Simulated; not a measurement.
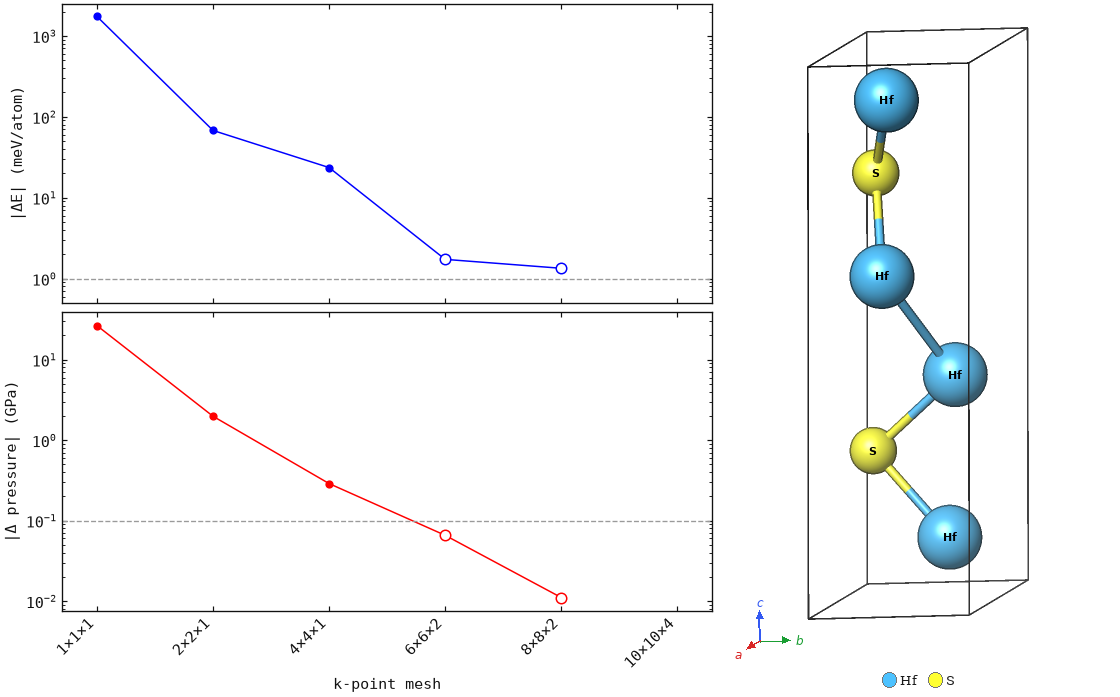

Beside the plot: the structure.

Convergence test: the k-point mesh is varied and all else is held.
The run: Hf2S (P1, 6 atoms in the cell), by DFT PBEsol, scalar-relativistic, plane waves, PAW; cutoff 420 eV, Gaussian smearing of 0.1 eV.
ΔE is the free energy less its value at the densest setting, 10×10×4.
Dashed lines or grey bands mark the tolerance: 1 meV/atom and 0.1 GPa.
On logarithmic panels, open markers lie below the reference value and filled ones above.
The atoms sit off their equilibrium sites.

Question: What is enough for the free energy to 1 meV/atom?

Answer: The free energy at the last setting but one, 8×8×2, is still more than 1 meV/atom from the densest setting's value, so the scan doesn't show it converged. It is off by 1700 meV/atom at 1×1×1, 24 meV/atom at 4×4×1 and 1.3 meV/atom at 8×8×2. The system is metallic at this level, and the Fermi surface makes the k-point sum converge slowly and unevenly.

Question: And the pressure, to 0.1 GPa?

Answer: The pressure is within 0.1 GPa of the densest setting's value from 6×6×2 on. It is off by 27 GPa at 1×1×1, 2 GPa at 2×2×1 and 0.29 GPa at 4×4×1.

Timing: 6 timed runs behind this (PBEsol single point; inputs of 6 atoms) needed 1.4 s to 3.1 min of wall time each (median 20 s), on one thread of Arm Neoverse V2. Launch command: `dft run input.yaml --threads 1 --pin off --max-ram 2560MiB --backend cpu --events-out ev --progress --plain --runs-dir out`. The hosts were shared, and the program was a development build.
